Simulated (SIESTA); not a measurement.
# Energy of CdO along an even scaling of the cell

System: CdO (P6₃mc, 4 atoms in the cell).
Method: Kohn-Sham DFT of a periodic cell, LDA, PseudoDojo 0.4 standard, converted to PSML, no spin polarisation (SIESTA 5.4.2).

The 7 runs differ only in the geometry, by an even scaling of the cell at fixed fractional positions. The structure derives from a Materials Project entry.

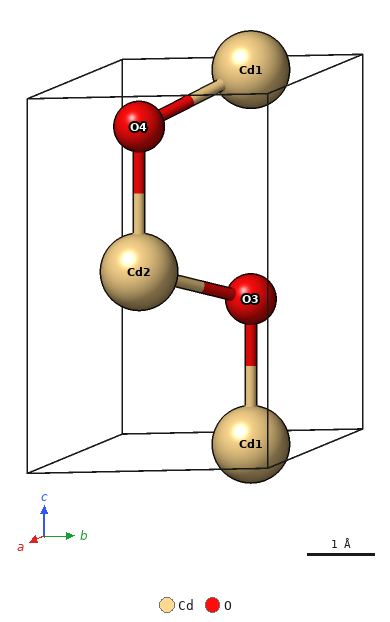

Figure 1. The structure of run 4 (ball-and-stick view of the cell of the calculation, seen slightly off an axis; atoms are numbered from 1 in the order of the input). An atom can appear more than once, as a periodic image.

### Input of run 4
```
SystemName                      CdO
SystemLabel                     CdO
NumberOfSpecies                 2
NumberOfAtoms                   4
%block ChemicalSpeciesLabel
  1  48 Cd
  2   8 O
%endblock ChemicalSpeciesLabel

LatticeConstant                 1.0 Ang
%block LatticeVectors
     3.6438946123     0.0000000000     0.0000000000
    -1.8219473062     3.1557053030     0.0000000000
     0.0000000000     0.0000000000     5.7284941100
%endblock LatticeVectors
AtomicCoordinatesFormat         Fractional
%block AtomicCoordinatesAndAtomicSpecies
     0.3333333333     0.6666666667     0.9986615200  1  Cd
     0.6666666667     0.3333333333     0.4986615200  1  Cd
     0.3333333333     0.6666666667     0.3862384800  2  O
     0.6666666667     0.3333333333     0.8862384800  2  O
%endblock AtomicCoordinatesAndAtomicSpecies

%block kgrid.MonkhorstPack
    8   0   0  0.0
    0   8   0  0.0
    0   0   5  0.0
%endblock kgrid.MonkhorstPack
XC.Functional                   LDA
XC.Authors                      PW92
PAO.BasisSize                   DZP
PAO.EnergyShift                 0.003 Ry
Mesh.Cutoff                     800 Ry
OccupationFunction              FD
ElectronicTemperature           0.05 eV
MaxSCFIterations                120
SCF.MustConverge                false
SCF.Mixer.Method                Pulay
SCF.Mixer.Weight                0.25
SCF.Mixer.History               8
SCF.DM.Tolerance                5.0e-05
SCF.H.Tolerance                 1.0e-03 eV
WriteForces                     true
Charge.Mulliken                 end
%block PAO.Basis
  Cd 5
  n=4 0 2
    2.630 0.000
  n=5 0 2
    7.445 0.000
  n=4 1 2
    2.973 0.000
  n=5 1 1
    7.445
  n=4 2 2
    4.594 0.000
%endblock PAO.Basis
```

Command:
```bash
siesta CdO.fdf > CdO.out 2>&1
```

Run 5 differs from it as follows:
```diff
-     3.6438946123     0.0000000000     0.0000000000
-    -1.8219473062     3.1557053030     0.0000000000
-     0.0000000000     0.0000000000     5.7284941100
+     3.6680270680     0.0000000000     0.0000000000
+    -1.8340135340     3.1766046227     0.0000000000
+     0.0000000000     0.0000000000     5.7664322627
```

### Results, with one run withheld

```csv
run,volume per atom (Å³),"free energy per atom, from the lowest run given (meV)",pressure (GPa)
1,15.480,0.88,1.75
2,15.809,0.00,−0.85
3,16.139,4.18,−3.19
4,16.468,12.89,−5.23
5,16.797,?,?
6,17.127,41.77,−8.67
7,17.456,61.13,−10.14
```

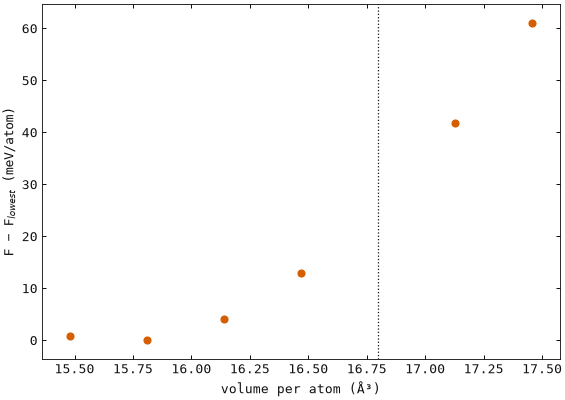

Figure 2. Free energy per atom of the runs given; the dotted line marks run 5.

What should run 5 give?

A cubic polynomial in V^(−2/3) (the Birch–Murnaghan form), fitted to the 6 runs given, misses them by at most 0.02 meV per atom. With x = V^(−2/3) − 0.15499 Å⁻², it reads F = 10.397 − 4712.3 x + 5.1383e+05 x² + 1.1365e+06 x³ (meV per atom). At run 5 it gives 25.53 meV per atom, and the run itself gives 25.57. The slope of the fit gives a pressure −dF/dV of −7.06 GPa there, and the run prints −7.04 GPa. The fit has its minimum at 15.697 Å³ per atom, where V d²F/dV² gives 122 GPa. Cell shape and fractional positions are held, so this is the stiffness under even scaling; the relaxed bulk modulus wasn't computed.

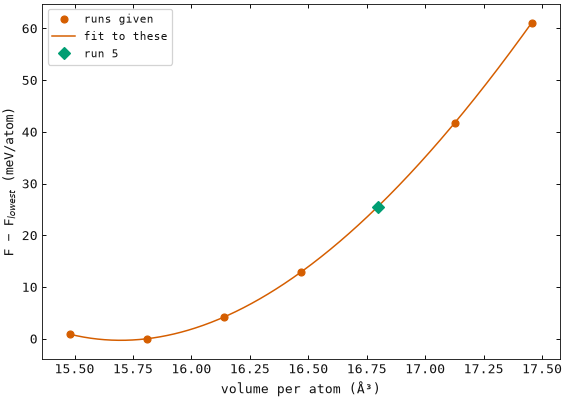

Figure 3. The fit and the withheld run.

### Some lines of the output (run 5)
```
[...]
outcell: Cell volume (Ang**3)        :     67.1897
stepf: Fermi-Dirac step function
siesta: Etot    =    -10427.108794
siesta: FreeEng =    -10427.108798
        iscf     Eharris(eV)        E_KS(eV)     FreeEng(eV)     dDmax    Ef(eV) dHmax(eV)
siesta: E_KS(eV) =           -10436.1381
siesta: E_KS - E_eggbox =    -10436.1381
siesta: Etot    =    -10436.138103
siesta: FreeEng =    -10436.139375
siesta:         Fermi =      -5.727962
siesta: Cell volume =         67.189729 Ang**3
    Orbital volume contribution        =           2.303411 eV
```

Notes: Points of doubt noted for this run: mulliken charges of long orbitals. With a small basis of atomic orbitals these values can differ much from converged plane-wave results.

Run times: 7 timed runs behind this (LDA single point; inputs of 4 atoms) took 30 to 36 s of wall time each (median 32 s), on one thread of Arm Neoverse V1. The hosts were shared with other jobs.
